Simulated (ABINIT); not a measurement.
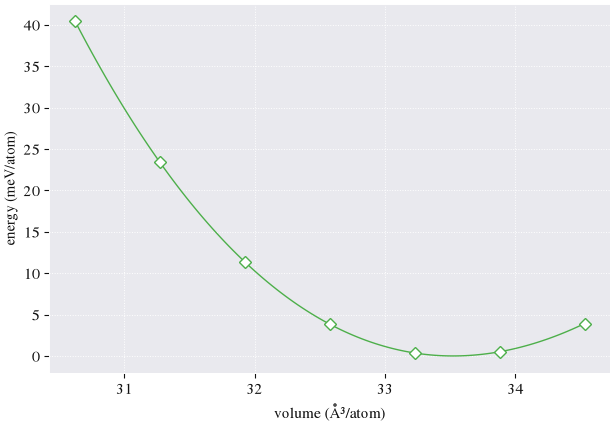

Plotted: energy against volume.

Method: plane-wave DFT, no spin polarisation; energies at scaled volumes of the given cell, shape and fractions fixed, counted from the fit's minimum, third-order Birch-Murnaghan fit (ABINIT 10.8.3). Level: r2SCAN.

Question: For which of these solids was it computed?
A. SrO, Fm-3m (No. 225)
B. HfO₂, Fm-3m (No. 225)
C. BaS, Fm-3m (No. 225)
D. CaO, Fm-3m (No. 225)

Answer: C, BaS: energy from 0.36 meV/atom to 40.47 meV/atom, V0 33.52 Å³/atom, B0 43.7 GPa. The others give: SrO, energy from 0.08 meV/atom to 32.05 meV/atom, V0 17.17 Å³/atom, B0 93.7 GPa; CaO, energy from 0.30 meV/atom to 20.79 meV/atom, V0 13.78 Å³/atom, B0 117 GPa; HfO₂, energy from 0.48 meV/atom to 71.79 meV/atom, V0 10.79 Å³/atom, B0 270 GPa.

For BaS, limits of the calculation: jth ba apart from other sets; pressures at fixed basis lie under the slope of the energies.

For CaO, limits of the calculation: pressures at fixed basis lie under the slope of the energies.

For HfO₂, limits of the calculation: coarse k mesh; pressures at fixed basis lie under the slope of the energies.

For SrO, limits of the calculation: pressures at fixed basis lie under the slope of the energies.

Run times: 4 timed runs behind this (r2SCAN equation of state; inputs of 2 to 3 atoms) needed 2.7 to 9.1 min of wall time each, on 4 MPI ranks of various Arm Neoverse processors. Launch command: `mpirun --bind-to none -np 4 abinit run.abi > log 2>&1`. The hosts were shared with other jobs.
